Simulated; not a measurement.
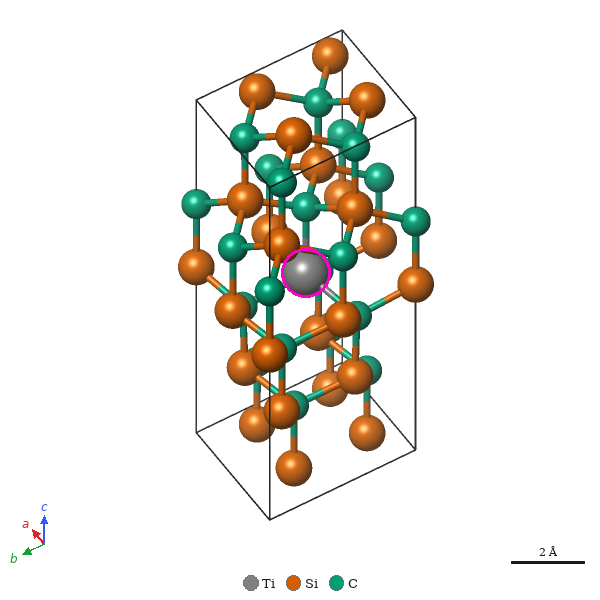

Crystal structure, ball-and-stick style, seen from a general direction. The box is the supercell; atoms on or close to its faces, edges and corners are drawn wherever they repeat. The host is SiC, in a cell of 32 sites, and the cell carries a charge of -1. A ring marks the defect's site.

### What defect is present?

Titanium on a silicon site (a substitutional impurity). It is bonded to four C in a tetrahedral arrangement at about 2.0 Å.

The numbers come from DFT PBE, scalar-relativistic, plane waves, PAW, using wavefunction cutoff 420 eV, k-points on a 2×2×2 grid, Gaussian smearing of 0.01 eV, collinear spins.

### Does the defective cell carry a moment?

Yes, a net moment of 0.2 μB per cell in this solution, though bands are partly filled on the k-mesh, so it needn't be a moment of the defect.

The atoms were relaxed in the host's cell with the program, DFT PBE, scalar-relativistic, plane waves, PAW.

Time and hardware: the PBE relaxation behind this (32 atoms in its input) needed 28 s (wall time) on 4 threads of AMD EPYC 9R45 (Zen 5), with a peak memory of 1.5 GiB. The machine was shared, and the program was a development build.
